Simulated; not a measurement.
Band-structure calculation, with input and output: Ta₂N

System: Ta₂N (P-31m, 9 atoms in the cell).
Method: DFT PBEsol, scalar-relativistic, plane waves, PAW, no spin polarisation.

The structure derives from a Materials Project entry. Figures and captions count atoms from 1; the log counts them from 0 in places.

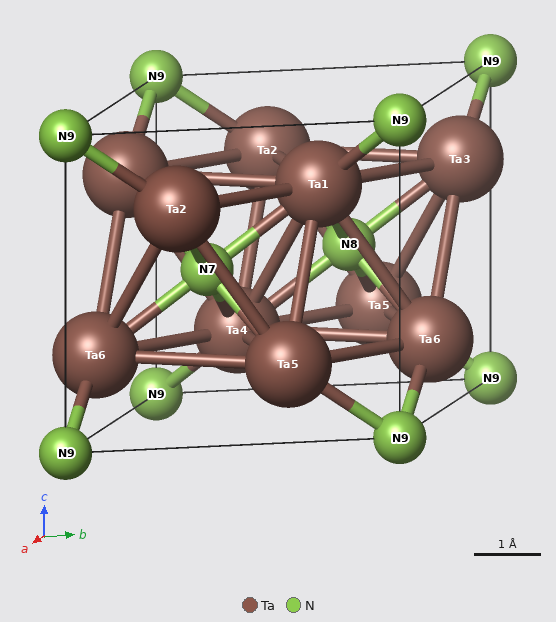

*The structure as given in the input (ball-and-stick view of the cell of the calculation, seen slightly off an axis; atoms are numbered from 1 in the order of the input). An atom can appear more than once, as a periodic image.*

Near neighbours in the periodic cell (some may lie outside the picture): Ta has 3 N at 2.13 to 2.15 Å and 12 Ta at 3.00 to 3.04 Å; N has 6 Ta at 2.13 to 2.15 Å.

**Key numbers**

- outcome: converged
- space group (tolerance 0.01 Å): P-31m (162)
- electrons treated: 93
- free energy: −59983.9390 eV
- Fermi energy: 20.095 eV
- gap on the k-point mesh: none (metallic)
- pressure: −0.05 GPa
- largest force (length of the vector): under 0.001 eV/Å
- hardware: 2 threads of Arm Neoverse V1, 24 GiB of memory available, shared host
- wall time: 3.8 min (CPU time 7.5 min)
- peak memory: 1.8 GiB

**Notes**

Spin–orbit coupling is left out, which matters for Ta. The cell holds an odd number of electrons but the run has no spin polarisation.

**Input**
```yaml
crystal:
  lattice:
    - [5.2640977931, 0.0, 0.0]
    - [-2.6320488966, 4.5588424169, 0.0]
    - [0.0, 0.0, 4.9126020588]
  atoms:
    - { symbol: Ta, position: [0.6668041056, 0.6668041056, 0.7527922739] }
    - { symbol: Ta, position: [0.0, 0.3331958944, 0.7527922739] }
    - { symbol: Ta, position: [0.3331958944, 0.0, 0.7527922739] }
    - { symbol: Ta, position: [0.3331958944, 0.3331958944, 0.2472077261] }
    - { symbol: Ta, position: [0.0, 0.6668041056, 0.2472077261] }
    - { symbol: Ta, position: [0.6668041056, 0.0, 0.2472077261] }
    - { symbol: "N", position: [0.6666666667, 0.3333333333, 0.5] }
    - { symbol: "N", position: [0.3333333333, 0.6666666667, 0.5] }
    - { symbol: "N", position: [0.0, 0.0, 0.0] }
basis:
  ecutwfc: 420
kpoints:
  mp_grid: { grid: [12, 12, 8] }
  band_path:
    path:
      - [[0.0, 0.0, 0.0], [0.5, 0.0, 0.0], [0.33333333, 0.33333333, 0.0], [0.0, 0.0, 0.0], [0.0, 0.0, 0.5], [0.5, 0.0, 0.5], [0.33333333, 0.33333333, 0.5], [0.0, 0.0, 0.5]]
      - [[0.5, 0.0, 0.5], [0.5, 0.0, 0.0]]
      - [[0.33333333, 0.33333333, 0.5], [0.33333333, 0.33333333, 0.0], [0.33333333, 0.33333333, -0.5]]
    npoints: 14
hamiltonian:
  xc: pbesol
scf:
  occupations: { method: gaussian, width: 0.1 }
  n_extra_bands: 22
output:
  forces: true
  stress: true
  eigenvalues: true
  populations: true
  dos: { projected: true, de: 0.02, nscf_kmesh: { grid: [18, 18, 12] } }
  bader: true
  write_density: true
  write_potential: true
  elf: true
  volumetric_format: npy
```

Launch command:
```bash
dft run input.yaml --threads 2 --pin off --max-ram 5120MiB --backend cpu --events-out ev --progress --plain --runs-dir out
```

**Log**
```
scf.n_extra_bands = 22 over 47 filled bands (N_el = 93.0): the run solves 69 bands
Engine: dft, aarch64-unknown-linux-gnu
Pseudopotentials: kind: paw
Pseudopotential: Ta, paw, valence charge 13, recommended cutoff 420 eV (normal), Ta.paw
Pseudopotential: N, paw, valence charge 5, recommended cutoff 420 eV (normal), N.paw
Functional definition: PBEsol
  exchange = pbesol_x
  correlation = pbesol_c
Crystal: 9 atoms, lattice volume = 117.894 Å³
Basis set: ecut = 420 eV, 2303 PW (Γ), exchange–correlation on 72×72×72 points (8 copies of the dense FFT grid, shifted against one another)
Bands: 69, of which v1, the nominal top of the filled ones, is band 47 counted from 1 (46 counted from 0)
Symmetry: 12 space group operations
Space group: P-31m (ITA 162), of the structure as read, at distance tolerance 4.9e-5 Å
k-points: 131 of 1152
Non-local potential: Ta, projectors of the file, l = 0: 3, l = 1: 2, l = 2: 2, l = 3: 1
Non-local potential: N, projectors of the file, l = 0: 2, l = 1: 2, l = 2: 1
PAW form: soft (Blöchl's): semilocal exchange-correlation on the pseudo side does not see the compensation charge
PAW frozen core: Ta, regenerated for the run's functional, and the local potential with it (the file was generated under x = pbe(κ = 0.804, μ = 0.2195149727645171), c = pbe(β = 0.06672455060314922))
PAW frozen core: N, regenerated for the run's functional, and the local potential with it (the file was generated under x = pbe(κ = 0.804, μ = 0.2195149727645171), c = pbe(β = 0.06672455060314922))
PAW one-centre angular grid: Ta, 590 points (default); XC on 64 Gauss nodes
PAW one-centre angular grid: N, 110 points (default); XC on 64 Gauss nodes
Initial density: superposition of atomic densities (neutral atoms: chi_scale 0, normalization atom), corrected by the library's trained network
Initial wavefunctions: pseudopotential atomic-orbital guess
Functional: x = pbesol(κ = 0.804, μ = 0.12345679012345678), c = pbesol(β = 0.046)
SCF iter   1: F=—  HF=-59983.960074 eV  |F-HF|=—  |Δ(HF+E_count)|=         —  Δρ=9.65e-3  dr2=9.37e-2  ethr=1.77e-3  ⟨swp⟩=5.0  Hψ=35032  notcnv=0  defer=454
preconditioner: auto → Kerker (q_TF=auto, 2.623 Å⁻¹)  [metal: Δε(μ)=0.015 eV  Ē_g=9.852 eV  σ=0.100 eV  W_gap=0.08  n_scr=28 (ndim 8)  ℏωp=22.9 eV  f_vac=0.000  D(μ)=2.66/eV (n_scr^D=20)]
SCF iter   2: F=—  HF=-59983.945373 eV  |F-HF|=—  |Δ(HF+E_count)|=   1.47e-2  Δρ=5.05e-3  dr2=2.85e-2  ethr=1.01e-4  ⟨swp⟩=1.0  Hψ=10480  notcnv=0  defer=526
SCF iter   3: F=—  HF=-59983.939365 eV  |F-HF|=—  |Δ(HF+E_count)|=   6.01e-3  Δρ=8.57e-4  dr2=1.39e-3  ethr=3.06e-5  ⟨swp⟩=2.0  Hψ=9977  notcnv=0  defer=526
SCF iter   4: F=—  HF=-59983.939008 eV  |F-HF|=—  |Δ(HF+E_count)|=   3.58e-4  Δρ=1.57e-4  dr2=2.98e-5  ethr=1.49e-6  ⟨swp⟩=2.0  Hψ=9575  notcnv=0  defer=526
SCF iter   5: F=—  HF=-59983.939022 eV  |F-HF|=—  |Δ(HF+E_count)|=   1.45e-5  Δρ=3.05e-5  dr2=1.86e-6  ethr=3.20e-8  ⟨swp⟩=2.0  Hψ=9971  notcnv=0  defer=526
SCF iter   6: F=-59983.939022 eV  HF=-59983.939022 eV  |F-HF|=3.96e-8  |Δ(HF+E_count)|=   4.62e-7  Δρ=5.78e-6  dr2=5.56e-8  ethr=1.08e-10  ⟨swp⟩=12.3  Hψ=65093  notcnv=0
SCF 1 converged in 6 iterations: F = -59983.939022 eV  dr2 = 5.56e-8
  greatest PAW one-centre occupation: 1.000 electrons in one spin orbital (limit 2), on the Ta atom at site 5 (counted from 0), in its partial waves of l = 0
NSCF: frozen V_eff on 143 k-points
NSCF: frozen V_eff on 394 k-points
SCF converged after 6 iterations
Free energy (F): -59983.939022 eV
Harris-Foulkes:  -59983.939022 eV  (|F-HF|=3.96e-8)
Internal energy: -59983.925554 eV  (E = F + TS)
E sigma→0 (E₀):  -59983.932288 eV
Entropy (-TS):   -0.013467 eV (-1.496 meV/atom)
Fermi energy:    20.095115 eV
--- Per-component energies (eV) ---
  E_band       = -480.383371
  E_kinetic    = 2602.645651
  E_local      = -3592.818631  (includes V_loc(G=0)·N_el)
  E_nonlocal   = 239.865870
  E_hartree    = 1240.661070
  E_xc         = -1486.816698
  E_vxc        = -1459.215570  (∫ρ·V_xc dr)
  E_paw        = -50004.939748  (= ΣΔE_a)
  E_vpaw       = -752.186440  (= ΣTr[D̂ρ^β])
  E_aug_tail   = 0.001243  (compensation charges beyond the density's cutoff)
  E_ewald      = -8983.890487
  E_core_change = 1.366175  (= ΣΔE_core)
  E_smearing   = -0.013467  (= −TS)
  E_closure    = -0.000000  (closes the sum)
  Σ components = -59983.939022   (vs F -59983.939022, Δ=0.00e0)
--- Forces (eV/Å), atoms counted from 1 ---
  atom   1  Ta    -0.00004946    -0.00008567    -0.00034250
  atom   2  Ta    -0.00004946     0.00008567    -0.00034250
  atom   3  Ta     0.00009892     0.00000000    -0.00034250
  atom   4  Ta     0.00004946     0.00008567     0.00034250
  atom   5  Ta     0.00004946    -0.00008567     0.00034250
  atom   6  Ta    -0.00009892    -0.00000000     0.00034250
  atom   7  N     -0.00000000    -0.00000000    -0.00000000
  atom   8  N      0.00000000     0.00000000     0.00000000
  atom   9  N     -0.00000000    -0.00000000     0.00000000
  max |Σ_I F_I| component: 2.31e-17 eV/Å
--- Stress (GPa, compression-positive) ---
       -0.049547      -0.000000      -0.000000
       -0.000000      -0.049547       0.000000
       -0.000000       0.000000      -0.048679
  P = ⅓ Tr σ = -0.0493 GPa (-0.493 kbar)
--- Band table (eV; the first three rows and the last of 131) ---
  k-point 0: bands = ["-48.2202", "-48.1387", "-48.1238", "-48.1238", "-48.1234", "-48.1234", "-15.5766", "-15.1704", "-14.9925", "-14.9925", "-14.9759", "-14.9759", "-14.9310", "-14.8418", "-14.8072", "-14.7054", "-14.7054", "-14.6851", "-14.6851", "-14.4119", "-14.4119", "-14.3042", "-14.3042", "-14.2560", "2.2389", "3.7039", "4.3496", "11.4048", "12.7893", "12.7893", "13.0519", "13.0519", "13.7192", "13.7192", "13.8339", "14.0455", "14.1493", "16.8843", "17.3957", "17.3957", "18.0802", "18.0802", "18.4495", "19.2433", "19.6076", "19.6076", "19.7208", "19.9659", "19.9659", "20.8030", "20.8030", "21.8575", "21.8575", "23.0738", "23.1260", "23.7119", "23.7119", "23.8305", "23.8305", "24.1432", "24.3391", "24.3391", "24.8257", "25.6847", "26.1590", "26.2961", "26.2961", "27.7282", "29.4082"]
  k-point 1: bands = ["-48.2171", "-48.1418", "-48.1241", "-48.1241", "-48.1231", "-48.1231", "-15.5442", "-15.1576", "-15.0908", "-15.0908", "-14.9146", "-14.9069", "-14.9069", "-14.8621", "-14.8210", "-14.7506", "-14.7506", "-14.6153", "-14.6153", "-14.4036", "-14.4036", "-14.3041", "-14.3041", "-14.2921", "2.3199", "3.7106", "4.2712", "11.4566", "12.3447", "12.3447", "13.4161", "13.4161", "13.6387", "13.7785", "13.7785", "13.8126", "14.6564", "16.9721", "17.4778", "17.4778", "18.0710", "18.0710", "18.3888", "19.1232", "19.3585", "19.3585", "19.6951", "20.1840", "20.1840", "21.0325", "21.0325", "21.7826", "21.7826", "22.6475", "23.1753", "23.6091", "23.6091", "23.8333", "23.8333", "24.4334", "24.4358", "24.4514", "24.4514", "25.4969", "26.1946", "26.1946", "26.6152", "27.5579", "28.8549"]
  k-point 2: bands = ["-48.2083", "-48.1506", "-48.1244", "-48.1244", "-48.1228", "-48.1228", "-15.4529", "-15.1841", "-15.1841", "-15.1214", "-14.9302", "-14.9263", "-14.9263", "-14.8598", "-14.8580", "-14.7140", "-14.7140", "-14.5526", "-14.5526", "-14.3902", "-14.3846", "-14.3846", "-14.3007", "-14.3007", "2.5491", "3.7269", "4.0483", "11.5999", "11.8873", "11.8873", "13.2520", "13.4371", "13.4371", "13.7638", "14.1687", "14.1687", "15.3474", "17.2076", "17.6497", "17.6497", "18.0961", "18.0961", "18.2530", "18.8026", "19.0256", "19.0256", "19.4789", "20.5022", "20.5022", "21.5170", "21.5170", "21.7498", "21.7498", "21.8813", "23.1731", "23.1731", "23.3478", "23.8446", "23.8446", "24.0469", "24.7241", "24.7241", "24.9396", "25.3783", "25.9789", "25.9789", "26.4515", "27.1733", "28.1604"]
  k-point 130: bands = ["-48.1641", "-48.1641", "-48.1638", "-48.1211", "-48.1203", "-48.1203", "-15.3059", "-15.3059", "-15.2334", "-15.0141", "-14.9185", "-14.9185", "-14.8973", "-14.8973", "-14.8630", "-14.6688", "-14.6045", "-14.6045", "-14.5500", "-14.5500", "-14.4679", "-14.3473", "-14.2998", "-14.2998", "3.4345", "3.4345", "3.4814", "11.5679", "11.8175", "11.8175", "13.3211", "13.3211", "13.8674", "14.0646", "14.2754", "14.2754", "15.8813", "16.2417", "16.2417", "16.6205", "17.1535", "17.1535", "18.2510", "18.2510", "18.5796", "20.1597", "20.1597", "20.8251", "21.8212", "22.2477", "22.2477", "22.6842", "22.6842", "22.7572", "23.5593", "23.5593", "23.6355", "23.7937", "23.7937", "24.5044", "24.6738", "24.6738", "24.7302", "24.8402", "24.8402", "25.6990", "26.6402", "26.6402", "26.6820"]
--- Löwdin populations: 9 sites ---
  site symbol       q [e]
     0     Ta     12.5992
     1     Ta     12.5992
     2     Ta     12.5992
     3     Ta     12.5992
     4     Ta     12.5992
     5     Ta     12.5992
     6      N      5.6072
     7      N      5.6072
     8      N      5.5753
  spilling = 0.006616 (of n_electrons = 93.000000)
--- Bader charges: 9 sites ---
  site symbol  charge [e]  shift [e]
     0     Ta      0.8915     0.0000
     1     Ta      0.8915     0.0000
     2     Ta      0.8915     0.0000
     3     Ta      0.8915     0.0000
     4     Ta      0.8915     0.0000
     5     Ta      0.8915     0.0000
     6      N     -1.7751     0.0002
     7      N     -1.7753     0.0002
     8      N     -1.7985     0.0005
  estimated error of the sums over rays = 7.5e-4 e
```

**File bader_charges.tsv**
```
# site	symbol	x_ang	y_ang	z_ang	partial_charge_e	electrons	volume_ang3	relative_density_drop	shared_charge_e	partial_wave_shift_e
# quadrature_error_electrons = 7.5e-4
0	Ta	1.7551	3.0399	3.6982	0.89150	72.10850	14.98	-	0.89150	0.00002
1	Ta	-0.8770	1.5190	3.6982	0.89147	72.10853	14.98	-	0.89147	0.00002
2	Ta	1.7540	0.0000	3.6982	0.89148	72.10852	14.98	-	0.89148	0.00002
3	Ta	0.8770	1.5190	1.2144	0.89147	72.10853	14.98	-	0.89147	0.00002
4	Ta	-1.7551	3.0399	1.2144	0.89150	72.10850	14.98	-	0.89150	0.00002
5	Ta	3.5101	0.0000	1.2144	0.89153	72.10847	14.98	-	0.89153	0.00002
6	N	2.6320	1.5196	2.4563	-1.77513	8.77513	9.40	-	-1.77513	0.00017
7	N	0.0000	3.0392	2.4563	-1.77526	8.77526	9.40	-	-1.77526	0.00017
8	N	0.0000	0.0000	0.0000	-1.79855	8.79855	9.21	-	-1.79855	0.00049
```

**File populations.tsv**
```
# site	symbol	l	j	q
# orbitals = lowdin
# n_electrons = 93.000000
# spilling = 0.006616
0	Ta	0_5S	-	1.952411
0	Ta	0_6S	-	0.682128
0	Ta	1_5P	-	5.985397
0	Ta	2_5D	-	3.979231
1	Ta	0_5S	-	1.952411
1	Ta	0_6S	-	0.682128
1	Ta	1_5P	-	5.985397
1	Ta	2_5D	-	3.979231
2	Ta	0_5S	-	1.952411
2	Ta	0_6S	-	0.682128
2	Ta	1_5P	-	5.985397
2	Ta	2_5D	-	3.979231
3	Ta	0_5S	-	1.952411
3	Ta	0_6S	-	0.682128
3	Ta	1_5P	-	5.985397
3	Ta	2_5D	-	3.979231
4	Ta	0_5S	-	1.952411
4	Ta	0_6S	-	0.682128
4	Ta	1_5P	-	5.985397
4	Ta	2_5D	-	3.979231
5	Ta	0_5S	-	1.952411
5	Ta	0_6S	-	0.682128
5	Ta	1_5P	-	5.985397
5	Ta	2_5D	-	3.979231
6	N	0_2S	-	1.454238
6	N	1_2P	-	4.152964
7	N	0_2S	-	1.454238
7	N	1_2P	-	4.152964
8	N	0_2S	-	1.419976
8	N	1_2P	-	4.155283
```

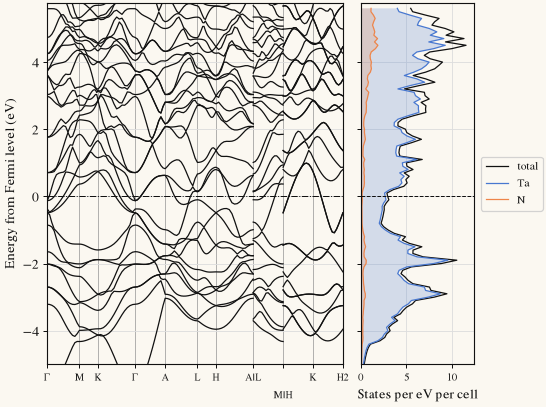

*Band structure along Γ–M–K–Γ–A–L–H–A|L–M|H–K–H2 and density of states (projected on Löwdin-orthogonalised atomic shells), with energies from the Fermi level.*

Bands cross the Fermi level: a metal at this level of theory.

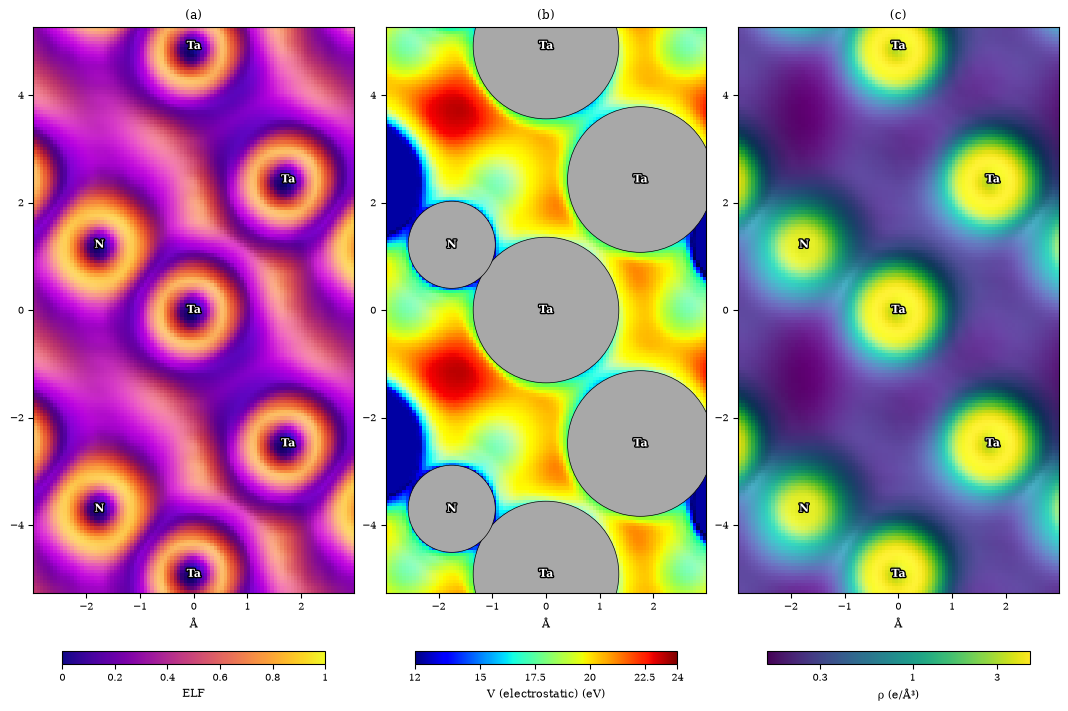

*(a) ELF; (b) electrostatic potential energy of an electron; (c) valence charge density (pseudo) on the (100) plane of the conventional cell. Grey discs, where drawn, cover atomic cores.*

The section cuts through Ta and N sites. Ta–N (2.13 Å): the density is about 0.65 e/Å³ at the midpoint; the ELF peaks at about 0.80 in the valence shell of N, 0.6 Å from its nucleus, and drops to about 0.20 between the two atoms; no shared pair; the contact is polar. Ta–Ta (3.00 Å): ρ at the midpoint is about 0.29 e/Å³; the ELF is about 0.40 at the midpoint; no localised pair between them. Ta–Ta (3.04 Å): ρ is about 0.24 e/Å³ halfway; the ELF is about 0.15 at the midpoint (no localised pair between them). Away from the nuclei the density in this plane falls to 0.15 e/Å³ at its lowest. The strong features right at Ta lie inside the PAW spheres (semicore, d or f shells) and say nothing about bonding. Outside the cores the potential energy rises away from the atoms and is highest about 2.1 Å from the nearest atoms; outside the discs it spans about 11 eV, and its zero is arbitrary. In a PAW calculation such maps are meaningful between the atoms, not at the nuclei.

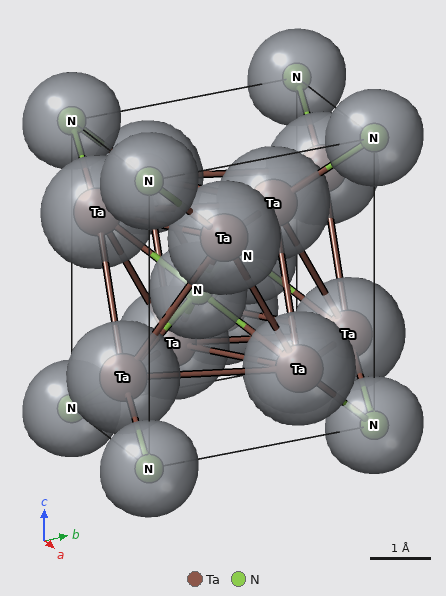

*Isosurface of the valence electron density at 0.8 e/Å³ (grey), seen slightly off an axis. Sticks mark near contacts. The outline is the cell set on symmetry axes.*

At this value the density breaks into separate islands; it holds about 65 % of the electrons treated as valence (semicore included). It is pinched off along the Ta–N (2.13 Å), Ta–Ta (3.00 Å) and Ta–Ta (3.04 Å) contacts. On the grid the lowest density along these lines, outside the cores, is 0.64 e/Å³ (Ta–N, 2.13 Å), 0.26 e/Å³ (Ta–Ta, 3.00 Å) and 0.25 e/Å³ (Ta–Ta, 3.04 Å).

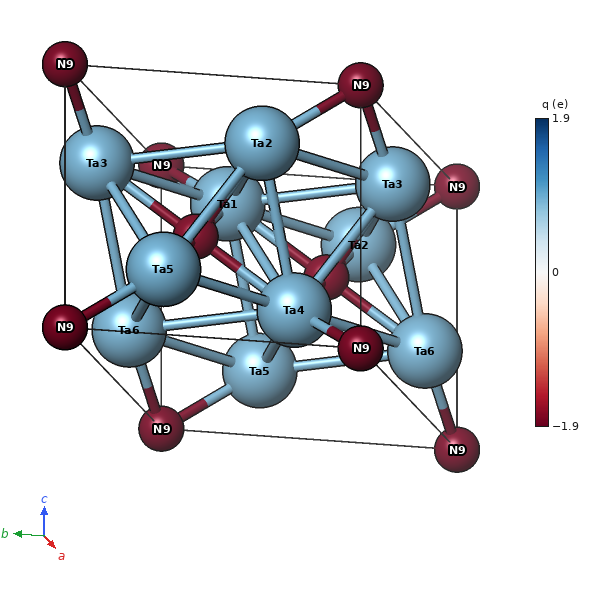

*Bader charges, as the colour of each atom (ball-and-stick view of the cell of the calculation, seen at an oblique angle; atoms are numbered from 1 in the order of the input).*

By element: Ta +0.89 and N −1.80 to −1.78 e.
